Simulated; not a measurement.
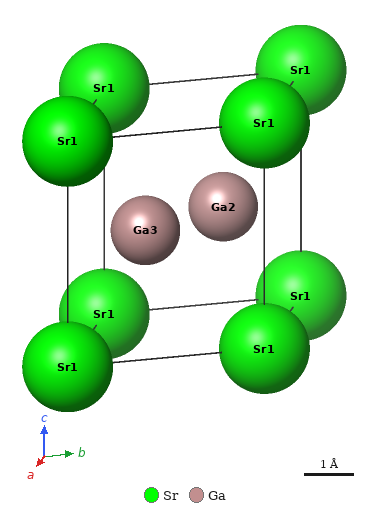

This is the input geometry for a relaxation of solid SrGa2 (set up in P6/mmm). Style: spheres-only. Shown: the cell of the calculation, slightly off an axis.

All numbers below come from DFT r2SCAN, scalar-relativistic, plane waves, PAW.

The input:
```yaml
crystal:
  lattice:
    - [4.3078587094, 0.0, 0.0]
    - [-2.1539293547, 3.7307150782, 0.0]
    - [0.0, 0.0, 4.80054429]
  atoms:
    - { symbol: Sr, position: [0.0, 0.0, 0.0] }
    - { symbol: Ga, position: [0.33333333, 0.66666667, 0.5] }
    - { symbol: Ga, position: [0.66666667, 0.33333333, 0.5] }
basis:
  ecutwfc: 500
kpoints:
  mp_grid: { grid: [12, 12, 10] }
hamiltonian:
  xc: r2scan
scf:
  occupations: { method: gaussian, width: 0.1 }
output:
  forces: true
  stress: true
  eigenvalues: true
relax:
  adjacent_minimum: "off"
  f_tol: 0.005
  max_steps: 80
  cell: { stress_tol: 0.05 }
```

Run as
```bash
dft run input.yaml --threads 1 --pin off --max-ram 1331MiB --backend cpu --events-out ev --progress --plain --runs-dir out
```

Where does the relaxation end?

Answer. After 2 accepted moves (3 points after the start) the energy has fallen by 0.2 meV per atom. All forces vanish by symmetry, so only the cell relaxes. The pressure goes from 0.04 to 0.00 GPa. At 1 point the geometry stayed and the basis and grid were re-selected for the new cell (energy shift of less than 0.05 meV per atom at most each time). No atom moves by more than 0.005 Å relative to the cell. Cell: a = b 4.308 → 4.316 Å (+0.2 %), c 4.801 → 4.777 Å (−0.5 %). Volume −0.1 %. Among the contacts that change: Ga2–Ga3 2.487 → 2.492 Å, Sr1–Ga2 3.456 → 3.452 Å. The space group stays P6/mmm (No. 191).

A run of the r2SCAN cell relaxation behind this (3 atoms in its input) took 82 s on one thread (processor not recorded). The program was a development build.
